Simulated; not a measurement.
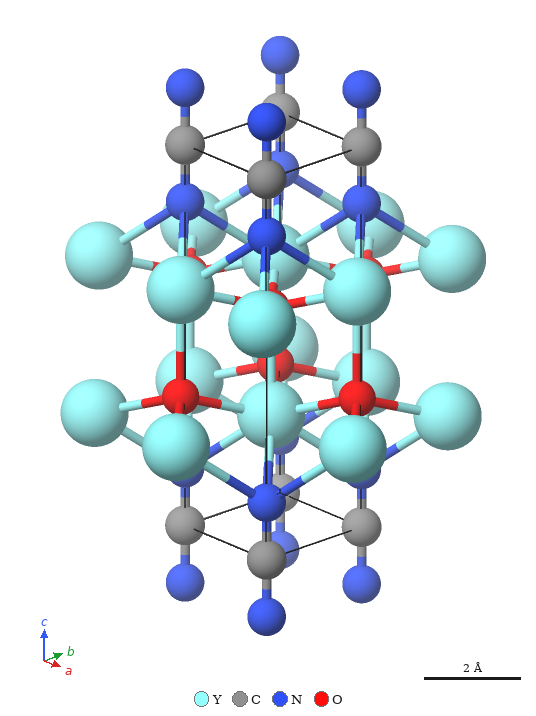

This ball-and-stick model is shown slightly off an axis. One conventional unit cell is framed, with atoms on its boundary repeated. Atoms just outside the outline that bond to atoms inside are added.

Y₂CN₂O₂, space group P-3m1 (No. 164), a = 3.707 Å, b = 3.707 Å, c = 8.181 Å, α = 90.00°, β = 90.00°, γ = 120.00°. The structure was taken from a structure listed in the Materials Project. Earlier steps of the study, as a rule a relaxation of our own, may have changed the cell and positions, so they can lie some per cent off the listed ones. A calculation with the program used it as input.

This one geometry was computed with an electronic-structure code (DFT, plane waves, PAW) at five levels of theory: PBE with spin-orbit coupling, PBE, r2SCAN, HSE06 and PBE0. It was relaxed beforehand with r2SCAN.

### Which level gives the highest pressure at this volume, and what does that say about its equilibrium volume?

Highest: PBE with spin-orbit coupling (2.5 GPa) and PBE (2.5 GPa), which points to the largest equilibrium volume. Lowest, with the smallest volume: HSE06 (-1.1 GPa) and PBE0 (-1.1 GPa). Levels within 0.5 GPa of each other can't be told apart.

### How does the band gap change with the level of theory?

PBE with spin-orbit coupling: a gap of 4.03 eV, direct; PBE: a gap of 4.05 eV, indirect, though the smallest direct gap is only 3 meV larger; r2SCAN: a gap of 4.37 eV, indirect; HSE06: a gap of 5.21 eV, indirect, though the smallest direct gap is only 4 meV larger; PBE0: a gap of 5.94 eV, indirect, though the smallest direct gap is only 5 meV larger.

### Collect the results in a table.

| level | cutoff (eV) | k-mesh of the run's cell | gap (eV) | pressure (GPa) |
| --- | --- | --- | --- | --- |
| PBE with spin-orbit coupling | 420 | 12×12×4 | 4.03 | 2.5 |
| PBE | 420 | 12×12×4 | 4.05 | 2.5 |
| r2SCAN | 500 | 12×12×4 | 4.37 | 0.0 |
| HSE06 | 420 | 6×6×2 | 5.21 | -1.1 |
| PBE0 | 420 | 6×6×2 | 5.94 | -1.1 |

Gaps are taken on the k-mesh, the band path or extra points of each run.

Timing: 5 timed runs behind this (inputs of 7 atoms) took 5.3 to 72 s of wall time each (median 31 s), on 4 threads of Arm Neoverse V1. Among them: PBE band structure, 5.3 s; r2SCAN single point, 8.6 s; PBE0 single point, 71 s; HSE06 single point, 72 s. Launch command: `dft run input.yaml --threads 4 --pin off --max-ram 5529MiB --backend cpu --events-out ev --progress --plain --runs-dir out`. The times give a sense of scale, and aren't a controlled comparison. The hosts were shared with other jobs. The program was a development build.
